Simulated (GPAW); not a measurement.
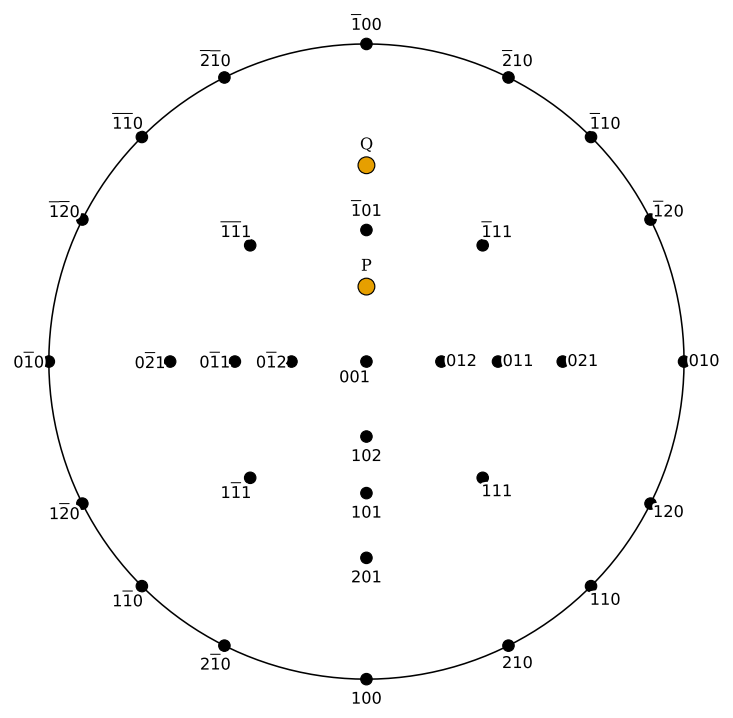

For GaP, an entry of the Crystallography Open Database, as set up for an electronic-structure calculation: stereographic projection of plane normals (upper hemisphere) centred on (0 0 1). Symmetry computed with spglib at a tolerance of 0.002 Å; standard conventional cell.

a = 5.451 Å, b = 5.451 Å, c = 5.451 Å, α = 90.00°, β = 90.00°, γ = 90.00°.

Index the poles marked P, Q.

Answer. P is (−1 0 2), 26.6° from the centre; Q is (−2 0 1), 63.4° from the centre.

What is the angle between the normals of (−1 1 1) and (1 −1 1), and what are their d_hkl = 1/|g|?

Answer. 109.5°; d = 3.147 Å and 3.147 Å.

Cost: a run of the PBE single point behind this (2 atoms in its input) took 12 s on one thread of AMD EPYC 7R43 (Zen 3). The host was shared, so the time is rough.
